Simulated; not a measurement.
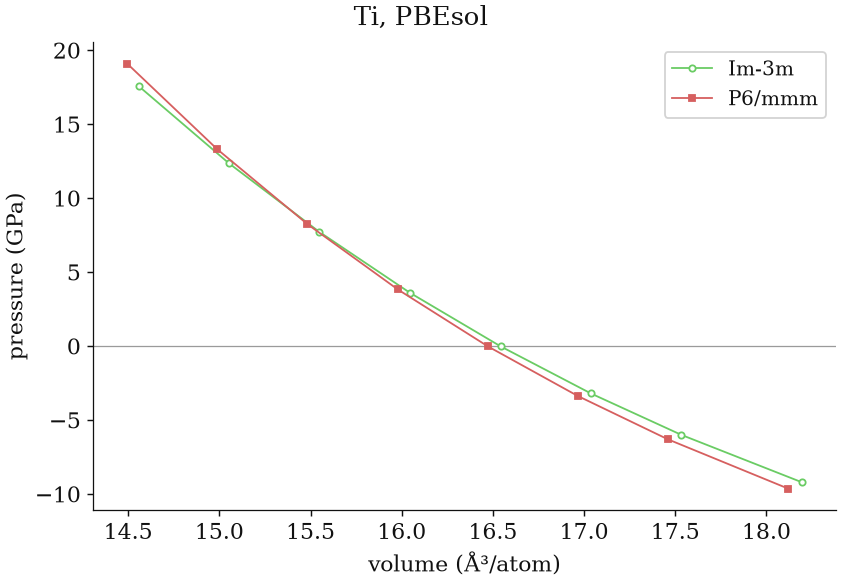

Computed with an electronic-structure code: third-order Birch-Murnaghan fit to density functional energies at scaled volumes of the given relaxed cell, shape and atoms relaxed at each volume (as far as symmetry leaves them free); energies count from the fitted minimum; plane waves with PAW datasets, Γ-centred k mesh. Level: PBEsol, no spin polarisation.

- wave cutoff: 420 eV
- occupations: Gaussian
- smearing width: 0.1 eV

Figure. Pressure against volume, with one curve for each structure, for Ti.

Settings that differ: Im-3m: k mesh 18×18×18; P6/mmm: k mesh 12×12×14.

The fitted equilibrium volumes, smallest first, are P6/mmm 16.47, Im-3m 16.54 Å³/atom. The fitted bulk moduli, smallest first, are Im-3m 113, P6/mmm 120 GPa. For Im-3m, the pressure falls from 17.59 GPa at volume 14.557 Å³/atom to −9.21 GPa at 18.196 Å³/atom, and changes sign near 16.54 Å³/atom. For P6/mmm, the pressure falls from 19.10 GPa at volume 14.495 Å³/atom to −9.63 GPa at 18.119 Å³/atom, and changes sign near 16.47 Å³/atom.

Caveats: lies under the reference phase in this functional (P6/mmm).

Run times: 16 of the runs behind this needed 0.76 to 17 s of wall time each (median 7.5 s), on one thread of AMD EPYC 9R45 (Zen 5) or Arm Neoverse V1. The hosts were shared, and the program was a development build.
